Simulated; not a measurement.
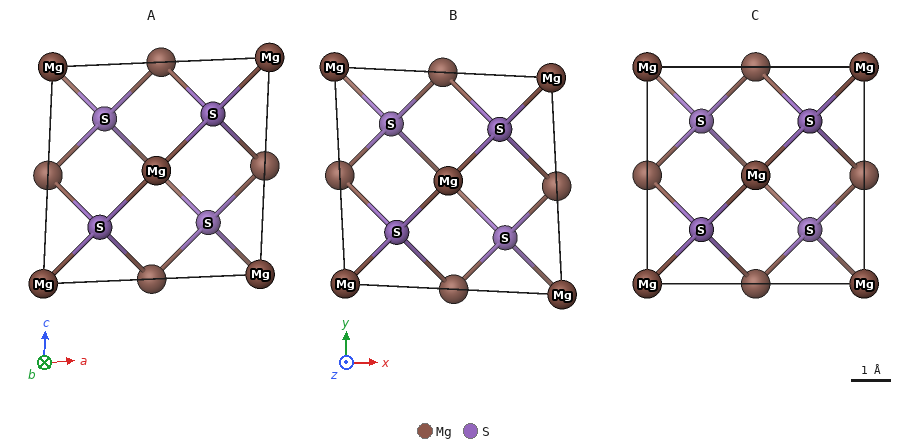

Energy scan for solid MgS (F-43m), in which the cell is strained in shear in the xy plane, with the atoms kept at their fractional coordinates. x, y and z are the Cartesian axes of the input. The picture is a ball-and-stick view of the conventional cell (4 times the calculation's cell), seen along the b axis. Lengths and directions refer to the drawn axes.

Method: DFT LDA, scalar-relativistic, plane waves, PAW. (plane-wave cutoff 420 eV; k-point mesh 8 × 8 × 8; occupations gaussian; smearing width 0.05 eV; no spin polarisation). Energies (free energies at the smearing named) are counted from the cell as listed in its source, which wasn't relaxed.

Rank the frames from lowest to highest energy.

Lowest first: C (the strain 0.00, 0.0 meV/atom), A (the strain 0.0875, 26.4 meV/atom), B (the strain −0.10, 34.6 meV/atom). Over the whole scan: the lowest computed point lies at the strain 0.00 (0.0 meV/atom). The unrelaxed reference is under a pressure of −2.2 GPa. The distortion takes the space group from F-43m to Imm2. At the strain −0.10 the cell of the drawing goes a 5.666 → 5.673 Å, c 5.666 → 5.673 Å, β 90.0° → 95.7°.

Run times: 7 of the runs behind this (LDA single point; inputs of 2 atoms) needed 2.5 to 7.5 s of wall time each (median 7.4 s), on one thread of Arm Neoverse N1. Launch command: `dft run input.yaml --threads 1 --pin off --max-ram 1228MiB --backend cpu --events-out ev --progress --plain --runs-dir out`. The hosts were shared, and the program was a development build.
